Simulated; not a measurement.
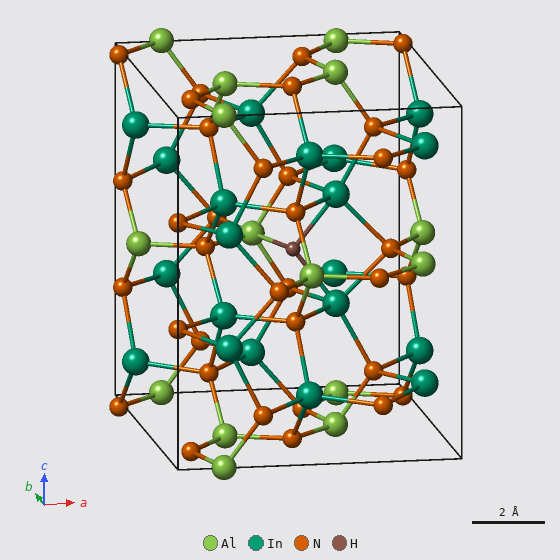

Ball-and-stick drawing of the structure, looking slightly off an axis. The frame is the supercell; atoms at its boundary are shown with their periodic copies. The host is AlIn₂N₃, in a cell of 48 sites, and the cell carries a charge of -1.

Question: How does this supercell depart from the perfect host?

Answer: An interstitial hydrogen atom. It is bonded to two In and one Al in a trigonal pyramidal arrangement (about 2.0 Å to In, 2.0 Å to Al).

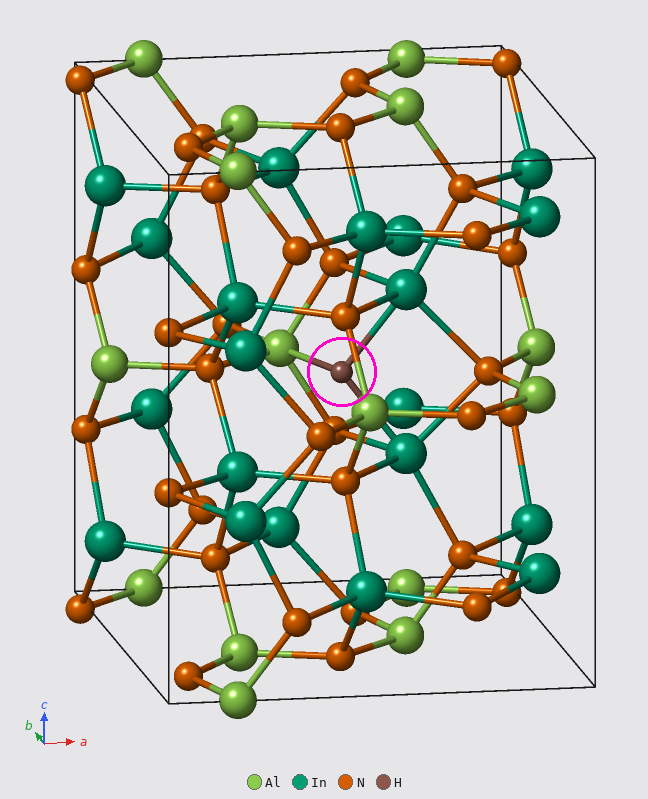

The same cell with a ring at the defect's site.

The atoms were relaxed in the host's cell with the program, DFT PBE, scalar-relativistic, plane waves, PAW.

Run time: the PBE relaxation behind this (49 atoms in its input) took 58 s of wall time on 4 threads of Intel Xeon Platinum 8488C (Sapphire Rapids), with a peak memory of 1.8 GiB. The machine was shared with other jobs. The program was a development build.
